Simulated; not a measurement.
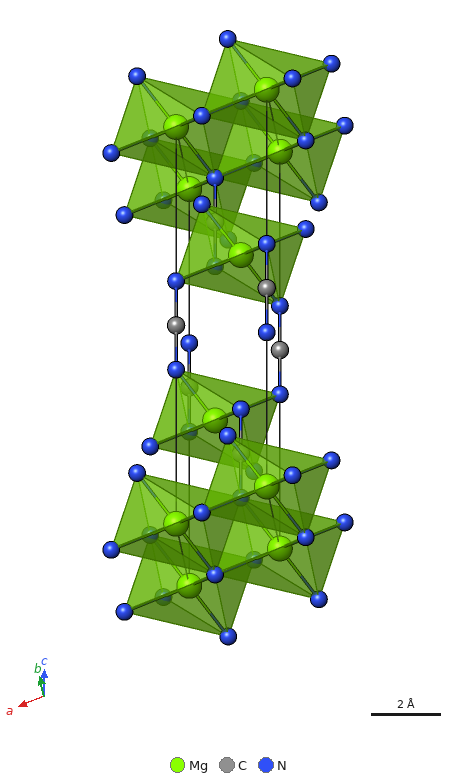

*The structure as given in the input (polyhedral view of the cell 3 times as large as that of the calculation, set on its symmetry axes, seen at an oblique angle; polyhedra are completed across the faces of the cell).*

Single-point calculation, with input and output: MgCN2

The run: single-point calculation of MgCN2 (R-3m, 4 atoms in the cell). Method and program: DFT PBE, scalar-relativistic, plane waves, PAW, no spin polarisation.

The structure derives from a Materials Project entry. It belongs to a series of runs on one base structure; here: a random strain and shift of atoms within the space group. Figures and captions count atoms from 1; the log counts them from 0 in places.

Log
```
basis.fft_grid_basis auto: the FFT boxes are laid along the combinations [[1, 0, -1], [0, 1, -1], [0, 0, 1]] of the cell's own vectors, 3.317, 3.317 and 5.035 Å long. The dense box has 24×24×36 points. Along the cell's own vectors, as sized, it would have 36×36×36, 2.25 times as many. Of the 12 symmetry operations that the crystal satisfies within crystal.symmetry.tolerance (time reversal apart; of a slab, those that keep its plane) the dense box along the cell's own vectors carries 12, and the one as laid loses 8 of those. basis.fft_grid_basis: typed keeps the cell's own vectors: state it where this run's energies or levels are differenced outside the engine with another run's, or held beside a run that keeps those vectors.
Engine: dft, x86_64-unknown-linux-gnu
Pseudopotentials: kind: paw
Pseudopotential: Mg, paw, valence charge 10, recommended cutoff 420 eV (normal), Mg.paw
Pseudopotential: C, paw, valence charge 4, recommended cutoff 420 eV (normal), C.paw
Pseudopotential: N, paw, valence charge 5, recommended cutoff 420 eV (normal), N.paw
Functional definition: PBE
  parameter kappa = 0.804
  parameter beta = 0.06672455060314922
  exchange = pbe_x(kappa = kappa, mu = beta*pi^2/3)
  correlation = pbe_c(beta = beta)
Crystal: 4 atoms, lattice volume = 44.367 Å³
Basis set: ecut = 420 eV, 879 PW (Γ), FFT grids on a1−a3, a2−a3, a3, exchange–correlation on 48×48×72 points (8 copies of the dense FFT grid, shifted against one another)
Bands: 16, of which v1, the nominal top of the filled ones, is band 12 counted from 1 (11 counted from 0)
Symmetry: 12 space group operations
Space group: R-3m (ITA 166), of the structure as read, at distance tolerance 3.5e-5 Å
k-points: 85 of 729
Non-local potential: Mg, projectors of the file, l = 0: 3, l = 1: 2, l = 2: 1
Non-local potential: C, projectors of the file, l = 0: 2, l = 1: 2, l = 2: 1
Non-local potential: N, projectors of the file, l = 0: 2, l = 1: 2, l = 2: 1
PAW form: soft (Blöchl's): semilocal exchange-correlation on the pseudo side does not see the compensation charge
PAW one-centre angular grid: Mg, 110 points (default); XC on 64 Gauss nodes
PAW one-centre angular grid: C, 110 points (default); XC on 64 Gauss nodes
PAW one-centre angular grid: N, 110 points (default); XC on 64 Gauss nodes
Initial density: superposition of atomic densities (neutral atoms: chi_scale 0, normalization atom), corrected by the library's trained network
Initial wavefunctions: pseudopotential atomic-orbital guess
Functional: x = pbe(κ = 0.804, μ = 0.2195149727645171), c = pbe(β = 0.06672455060314922)
SCF iter   1: F=—  HF=-2939.820910 eV  |F-HF|=—  |Δ(HF+E_count)|=         —  Δρ=1.16e-2  dr2=5.64e-2  ethr=1.77e-3  ⟨swp⟩=6.2  Hψ=6990  notcnv=0
preconditioner: auto → none  [insulator: Δε(μ)=1.427 eV  Ē_g=11.040 eV  σ=0.020 eV  W_gap=1.00  n_scr=14 (ndim 8)  ℏωp=22.3 eV  f_vac=0.008  D(μ)=0.00/eV (n_scr^D=0)  ε∞_Penn≈5.1]
SCF iter   2: F=—  HF=-2939.812423 eV  |F-HF|=—  |Δ(HF+E_count)|=   8.49e-3  Δρ=4.30e-3  dr2=5.20e-3  ethr=2.35e-4  ⟨swp⟩=2.0  Hψ=2380  notcnv=0
SCF iter   3: F=—  HF=-2939.811919 eV  |F-HF|=—  |Δ(HF+E_count)|=   5.04e-4  Δρ=6.96e-4  dr2=7.10e-5  ethr=2.17e-5  ⟨swp⟩=3.0  Hψ=2280  notcnv=0
SCF iter   4: F=—  HF=-2939.811962 eV  |F-HF|=—  |Δ(HF+E_count)|=   4.33e-5  Δρ=9.89e-5  dr2=1.96e-6  ethr=2.96e-7  ⟨swp⟩=2.0  Hψ=2233  notcnv=0
SCF iter   5: F=—  HF=-2939.811964 eV  |F-HF|=—  |Δ(HF+E_count)|=   2.16e-6  Δρ=2.48e-5  dr2=1.03e-7  ethr=8.17e-9  ⟨swp⟩=2.0  Hψ=2296  notcnv=0
SCF iter   6: F=-2939.811964 eV  HF=-2939.811964 eV  |F-HF|=7.29e-9  |Δ(HF+E_count)|=   2.43e-7  Δρ=5.83e-6  dr2=1.07e-8  ethr=4.17e-10  ⟨swp⟩=5.0  Hψ=6083  notcnv=0
SCF 1 converged in 6 iterations: F = -2939.811964 eV  dr2 = 1.07e-8
  greatest PAW one-centre occupation: 1.000 electrons in one spin orbital (limit 2), on the Mg atom at site 0 (counted from 0), in its partial waves of l = 0
```

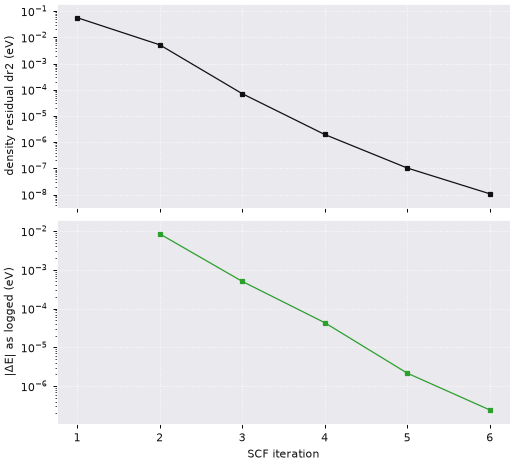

*Convergence of the self-consistent field: density residual dr2 and size of the energy change against the SCF iteration.*

The residual falls at every step.

```
SCF converged after 6 iterations
Free energy (F): -2939.811964 eV
Harris-Foulkes:  -2939.811964 eV  (|F-HF|=7.29e-9)
Internal energy: -2939.811964 eV  (E = F + TS)
E sigma→0 (E₀):  -2939.811964 eV
Fermi energy:    6.226830 eV
--- Per-component energies (eV) ---
  E_band       = -356.520878
  E_kinetic    = 409.226215
  E_local      = -2276.543914  (includes V_loc(G=0)·N_el)
  E_nonlocal   = 213.692307
  E_hartree    = 804.176881
  E_xc         = -193.150481
  E_vxc        = -244.167893  (∫ρ·V_xc dr)
  E_paw        = -642.175262  (= ΣΔE_a)
  E_vpaw       = -67.082522  (= ΣTr[D̂ρ^β])
  E_aug_tail   = 0.000179  (compensation charges beyond the density's cutoff)
  E_ewald      = -1255.037890
  E_smearing   = -0.000000  (= −TS)
  E_closure    = 0.000000  (closes the sum)
  Σ components = -2939.811964   (vs F -2939.811964, Δ=0.00e0)
--- Forces (eV/Å), atoms counted from 1 ---
  atom   1  Mg    -0.00000000     0.00000000    -0.00000000
  atom   2  C     -0.00000000     0.00000000     0.00000000
  atom   3  N      0.00000000    -0.00000000    11.49119298
  atom   4  N     -0.00000000     0.00000000   -11.49119298
  max |Σ_I F_I| component: 1.78e-15 eV/Å
--- Stress (GPa, compression-positive) ---
       21.722649       0.000000       0.000000
        0.000000      21.722649       0.000000
        0.000000       0.000000     -83.780045
  P = ⅓ Tr σ = -13.4449 GPa (-134.449 kbar)
--- Band table (eV; the first three rows and the last of 85) ---
  k-point 0: bands = ["-67.6297", "-34.4275", "-34.3657", "-34.3657", "-10.9393", "-8.0570", "-3.6776", "2.9919", "3.7207", "3.7207", "3.9644", "3.9644", "8.0576", "9.3250", "9.3250", "12.9501"]
  k-point 1: bands = ["-67.6295", "-34.4271", "-34.3690", "-34.3665", "-10.8381", "-8.0714", "-3.5527", "2.4626", "3.2639", "3.6330", "3.9158", "4.2343", "8.4232", "9.0549", "9.3285", "13.1602"]
  k-point 2: bands = ["-67.6290", "-34.4260", "-34.3774", "-34.3684", "-10.5617", "-8.1160", "-3.2239", "1.3588", "2.7331", "3.4545", "3.7595", "4.3079", "8.3362", "9.0771", "9.3353", "13.8747"]
  k-point 84: bands = ["-67.6295", "-34.4272", "-34.3690", "-34.3665", "-9.9109", "-9.6963", "-0.6269", "-0.2860", "2.6215", "2.7509", "5.2720", "5.4567", "8.0003", "8.4543", "9.9921", "11.8474"]
```

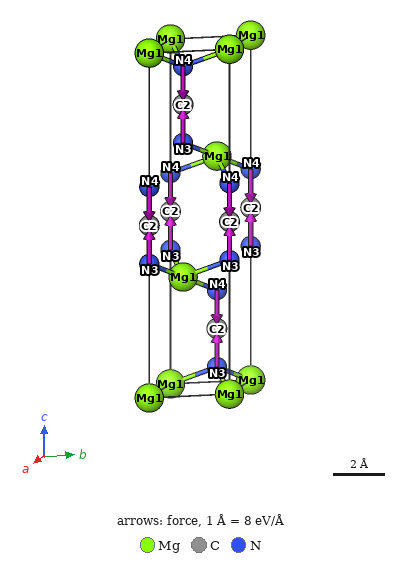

*Forces on the atoms as pink arrows (ball-and-stick view of the cell 3 times as large as that of the calculation, set on its symmetry axes, seen slightly off an axis; atoms are numbered from 1 in the order of the input).*

The largest act on N3, N4 (11.49 eV/Å). The geometry is not a stationary point of this energy.

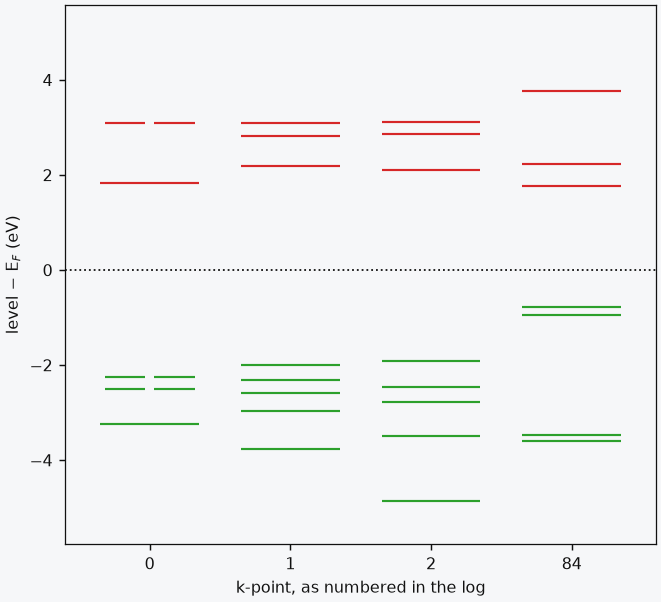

*Kohn–Sham levels near the Fermi level (dotted) at the few k-points that the log prints; levels within 0.02 eV of each other stand side by side.*

Among these points the highest filled and lowest empty levels are 2.54 eV apart; the gap on the full mesh, 1.34 eV, has an edge at a point that isn't printed.

The run was set up as follows.

Input
```yaml
crystal:
  lattice:
    - [1.6584725571, 0.9575195772, 4.6564472872]
    - [-1.6584725571, 0.9575195772, 4.6564472872]
    - [0.0, -1.9150391545, 4.6564472872]
  atoms:
    - { symbol: Mg, position: [0.0, 0.0, 0.0] }
    - { symbol: C, position: [0.5, 0.5, 0.5] }
    - { symbol: "N", position: [0.3884113265, 0.3884113265, 0.3884113265] }
    - { symbol: "N", position: [0.6115886735, 0.6115886735, 0.6115886735] }
basis:
  ecutwfc: 420
kpoints:
  mp_grid: { grid: [9, 9, 9] }
hamiltonian:
  xc: pbe
scf:
  occupations: { method: gaussian, width: 0.02 }
output:
  forces: true
  stress: true
  eigenvalues: true
```

Command:
```bash
dft run input.yaml --threads 1 --pin off --max-ram 1331MiB --backend cpu --events-out ev --progress --plain --runs-dir out
```

Key numbers

```tsv
quantity	value
outcome	converged
space group (tolerance 0.01 Å)	R-3m (166)
electrons treated	24
free energy	−2939.8120 eV
Fermi energy	6.227 eV
gap on the k-point mesh	1.34 eV
pressure	−13.44 GPa
largest force (length of the vector)	11.491 eV/Å
hardware	1 thread of an x86-64 CPU, shared host
wall time	4.8 s
peak memory	0.36 GiB
```
